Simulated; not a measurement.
```
CELL_PARAMETERS angstrom
4.14421 0.00000 0.00000
0.00000 4.14421 0.00000
0.00000 0.00000 5.90295
ATOMIC_POSITIONS crystal
Ga 0.00000 0.00000 0.00000
In 0.50000 0.50000 0.50000
As 0.00000 0.50000 0.23026
As 0.50000 0.00000 0.76974
```

Space group P-4m2.

Theory: DFT PBEsol, scalar-relativistic, plane waves, PAW.

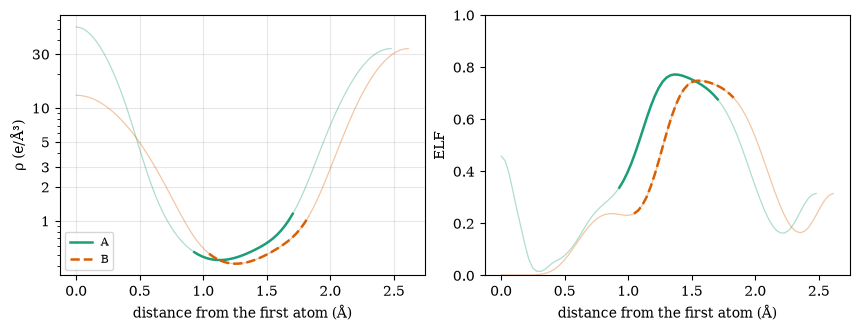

InGaAs2. Valence pseudo-density and electron localisation function along straight lines between neighbouring atoms. Thin, pale parts lie inside the atomic spheres.

Core electrons are frozen (PAW), and the valence fields are smoothed inside the atomic spheres.

Which curve belongs to which contact (Ga–As and In–As)? The first atom named is at distance zero.

Answer. Curve A: Ga–As (2.48 Å): ρ at the midpoint is about 0.47 e/Å³; the ELF peaks at about 0.75 between the atoms. Curve B: In–As (2.61 Å): the density is about 0.42 e/Å³ at the midpoint; the ELF peaks at about 0.75 between the atoms.

Run time: the PBEsol cell relaxation behind this (4 atoms in its input) took 69 s of wall time on 2 threads of Arm Neoverse V1, with a peak memory of 0.48 GiB. The host was shared, so the time is rough. The program was a development build.
